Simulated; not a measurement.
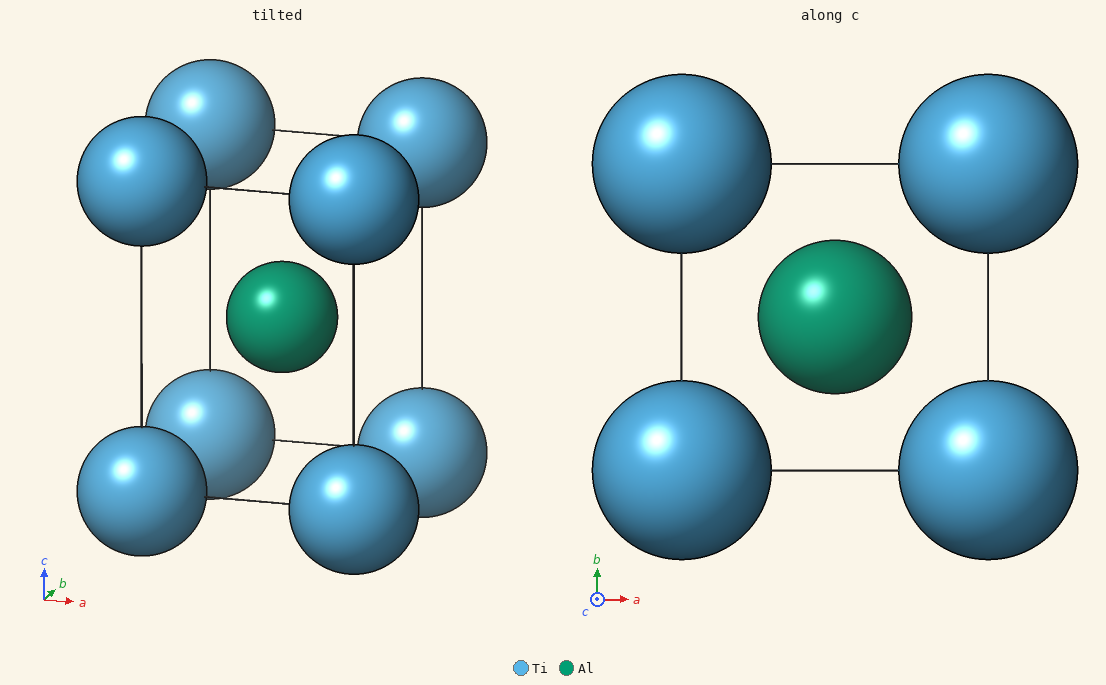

Drawn in the spheres-only manner and seen slightly off an axis and along the c axis. The frame is the conventional unit cell; atoms at its boundary are shown with their periodic copies. Cell: a = 2.82 Å, b = 2.82 Å, c = 4.08 Å, α = 90.00°, β = 90.00°, γ = 90.00°.

Origin of the cell: a structure as deposited in the Crystallography Open Database. Earlier steps of the study may have refined or changed the cell and positions. The program was used for an electronic-structure calculation on it.

### Describe the crystal.

The formula is TiAl. Symmetry: P4/mmm (No. 123), primitive tetragonal lattice. Among the common structure types it is CuAu (L1₀) type. Atoms per cell: 2 (1 Ti, 1 Al). Each Ti atom is coordinated by eight Al and four Ti in a cuboctahedral arrangement (about 2.9 Å to Al, 2.8 Å to Ti). The neighbours of Al are eight Ti and four Al in a cuboctahedral arrangement (about 2.9 Å to Ti, 2.8 Å to Al).

Setup: DFT PBE, scalar-relativistic, plane waves, PAW; wavefunction cutoff 420 eV, a 14×14×10 k-point grid, Gaussian smearing of 0.1 eV, no spin polarisation.

### What is the electronic character?

A metal: bands cross the Fermi level.

### What are the atomic charges by Bader's partition?

Ti +0.68 e; Al -0.68 e.

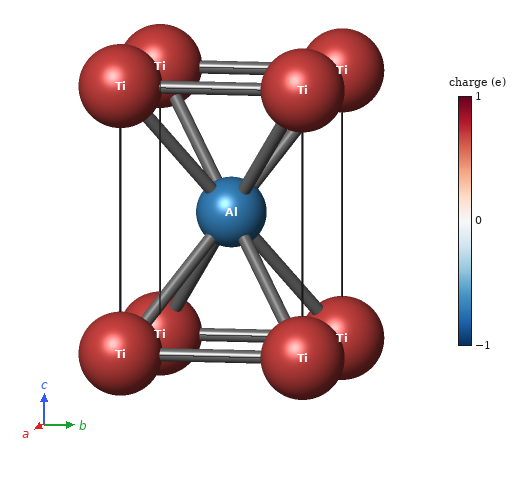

The atoms coloured by those charges. The run's cell of 2 atoms is drawn.

### Is this the optimised geometry for these settings?

Yes. All forces vanish to within 0.01 eV/Å. The pressure is 0.0 GPa, close to zero.

Cost: the PBE single point behind this (2 atoms in its input) took 13 s of wall time on one thread of AMD EPYC 9R45 (Zen 5). The command was `dft run input.yaml --threads 1 --pin off --max-ram 2560MiB --backend cpu --events-out ev --progress --plain --runs-dir out`. The host was shared, and the program was a development build.
